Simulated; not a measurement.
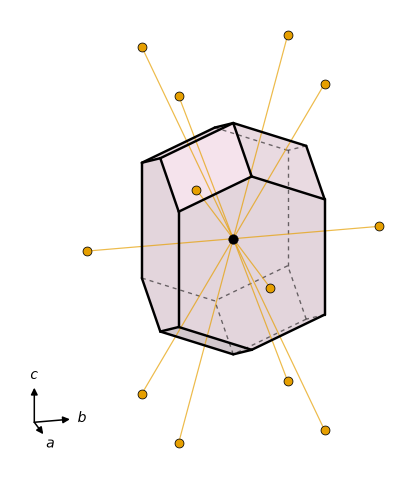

For HgBr, a calculation's input that goes back to an entry of the Crystallography Open Database (an earlier step may have relaxed or displaced it): the Wigner–Seitz cell of the crystal's lattice, with lines to the lattice points that define its faces. Geometry calculated from the standardised cell; symmetry tolerance 0.002 Å.

a = 4.606 Å, b = 4.606 Å, c = 11.261 Å, α = 90.00°, β = 90.00°, γ = 90.00°; lattice centring I.

Q: What is the cell's combinatorial type?

A: An elongated dodecahedron: 12 faces (8 with 4 edges, 4 with 6 edges), 28 edges, 18 vertices. Its volume is that of the primitive cell, 119.4 Å³.

Q: Which lattice vectors do the faces bisect?

A:
```csv
example,length (Å),faces,edges of each,area (Å²)
a,4.61,4,6,21.6
1/2 a + 1/2 b + 1/2 c,6.50,8,4,6.1
```

The HSE06 single point behind this (4 atoms in its input) took 22 s (wall time) on 4 threads of Arm Neoverse V2, with a peak memory of 1.8 GiB. The host was shared with other jobs. The program was a development build.
